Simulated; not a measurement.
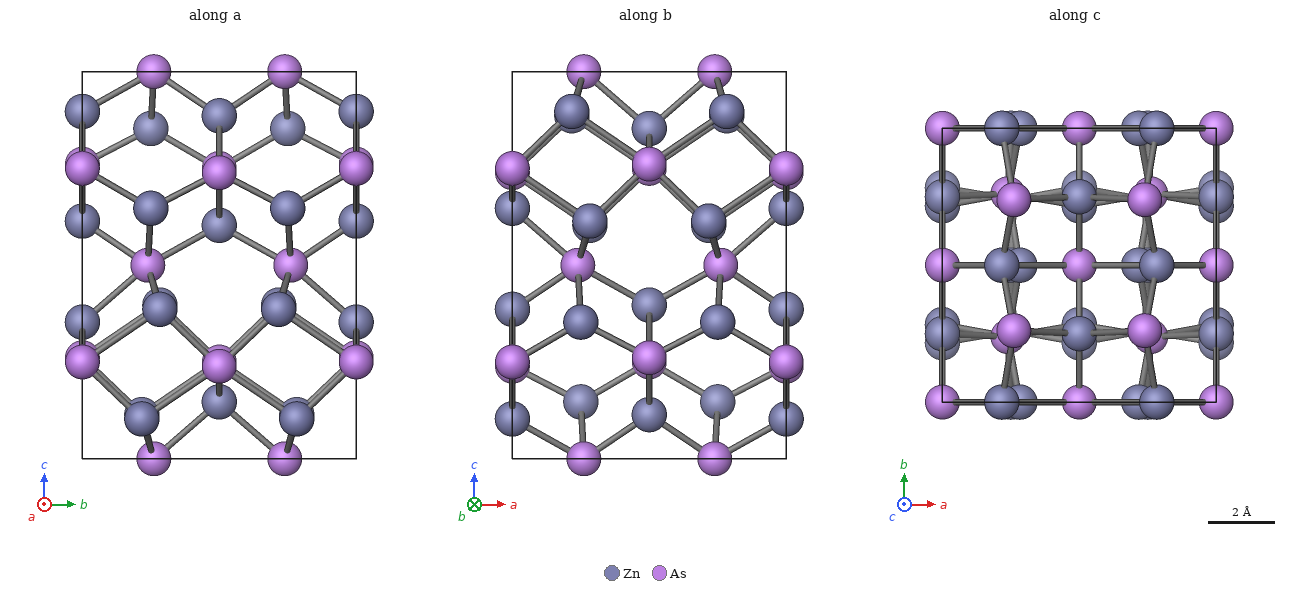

This ball-and-stick model is shown along the a axis, along the b axis and along the c axis. The conventional unit cell is drawn as a box.

Cell dimensions are a = 8.316 Å, b = 8.316 Å, c = 11.760 Å, α = 90.00°, β = 90.00°, γ = 90.00°.

The composition is Zn$_{3}$As$_{2}$.

Question: Which atoms are bonded to Zn?

Answer: Each Zn has four As in a distorted tetrahedral arrangement at about 2.3 to 2.8 Å.

Question: Describe the environment of the As atoms.

Answer: Six Zn at about 2.3 to 2.8 Å.

Question: What is the topology of the bonding, in broad terms?

Answer: The bonds build a three-dimensional framework.

Origin of the cell: a structure as deposited in the Crystallography Open Database. Earlier steps of the study may have refined or changed the cell and positions. It was the input of a calculation with the program.

At this level of theory the cell isn't at rest (force components up to 1.0 eV/Å), so its distances can differ from those at equilibrium, the more so the softer the solid.

Run time: the run behind this (40 atoms in its input) took 70 s of wall time on 4 threads of Intel Xeon Platinum 8488C (Sapphire Rapids), with a peak memory of 6 GiB. The host was shared, so the time is rough. The program was a development build.
